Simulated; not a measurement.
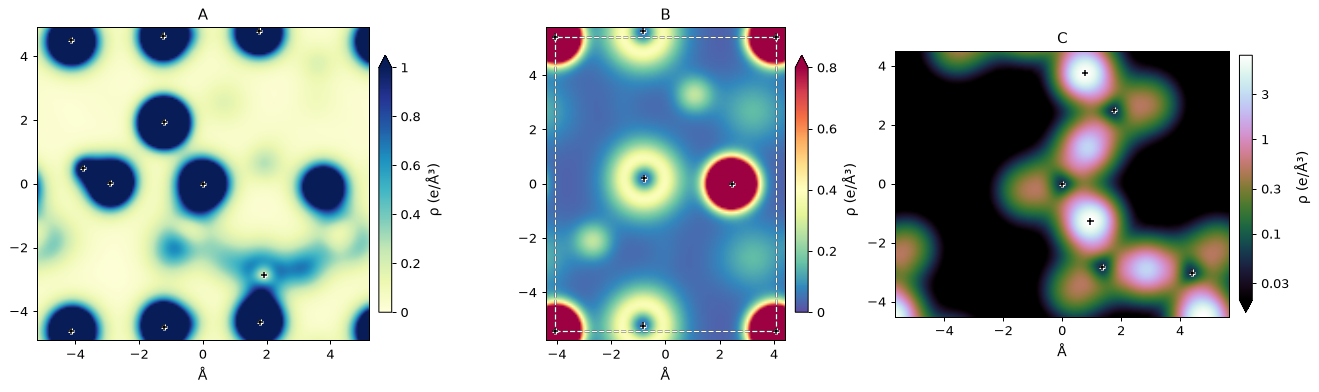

The valence charge density (pseudo) of 3 systems, each on a plane through atoms (crosses mark nuclei in the plane).

Theory: DFT, PBE, plane-wave PAW, default files, scalar-relativistic.

System 1: Sr$_{2}$Si, the (011) plane of the conventional cell. Space group Pnma.

System 2: CaSiBHO$_{5}$, the (110) plane of the conventional cell. Space group P2₁/c; a cell that goes back to a database of computed crystals (as listed there, or changed since), not necessarily the ambient phase.

```
CELL_PARAMETERS angstrom
4.90242 0.00000 0.00000
0.00000 7.70311 0.00000
-0.03728 0.00000 9.71687
ATOMIC_POSITIONS crystal
Ca 0.99073 0.89698 0.33709
Ca 0.00927 0.10302 0.66291
Ca 0.99073 0.60302 0.83709
Ca 0.00927 0.39698 0.16291
Si 0.53248 0.26445 0.91567
Si 0.53248 0.23555 0.41567
Si 0.46752 0.76445 0.58433
Si 0.46752 0.73555 0.08433
B 0.43251 0.09076 0.15962
B 0.56749 0.90924 0.84039
B 0.56749 0.59076 0.34039
B 0.43251 0.40924 0.65962
H 0.19317 0.95712 0.92365
H 0.80683 0.45712 0.57635
H 0.80683 0.04288 0.07635
H 0.19317 0.54288 0.42365
O 0.73931 0.08771 0.16434
O 0.76169 0.10084 0.46278
O 0.66882 0.70001 0.45663
O 0.68464 0.08574 0.85433
O 0.73931 0.41229 0.66434
O 0.67308 0.66570 0.21026
O 0.76169 0.39916 0.96278
O 0.31536 0.58574 0.64567
O 0.26069 0.91229 0.83567
O 0.23831 0.60084 0.03722
O 0.31536 0.91426 0.14567
O 0.32692 0.16570 0.28974
O 0.23831 0.89916 0.53722
O 0.68464 0.41426 0.35433
O 0.33118 0.20001 0.04337
O 0.26069 0.58771 0.33566
O 0.33118 0.29999 0.54337
O 0.66882 0.79999 0.95663
O 0.67308 0.83430 0.71026
O 0.32692 0.33430 0.78974
```

System 3: SiO$_{2}$, the (110) plane of the calculation cell. Space group Fmm2; a cell that goes back to a database of computed crystals (as listed there, or changed since), not necessarily the ambient phase; not relaxed (largest force 0.4 eV/Å); computed pressure about 4 GPa in this cell.

Question: Which map belongs to which system?

Answer: Panel A is system 2, CaSiBHO$_{5}$: the plane holds Ca, B, H and O. O–H (0.98 Å): ρ at the midpoint is about 3.7 e/Å³. Panel B is system 1, Sr$_{2}$Si: the plane holds Sr and Si. Sr–Si (3.24 Å): ρ at the midpoint is about 0.14 e/Å³. Panel C is system 3, SiO$_{2}$: the plane holds Si and O. Si–O (1.60 Å): ρ at the midpoint is about 1.3 e/Å³.

Cost: 3 timed runs behind this (inputs of 12 to 36 atoms) took 56 s to 1.8 min of wall time each, on one thread of Intel Xeon Platinum 8259CL (Skylake/Cascade Lake) or Intel Xeon Platinum 8488C (Sapphire Rapids). Launch command: `dft run input.yaml --threads 1 --pin off --max-ram 2560MiB --backend cpu --events-out ev --progress --plain --runs-dir out`. The hosts were shared, so the times are rough. The program was a development build.
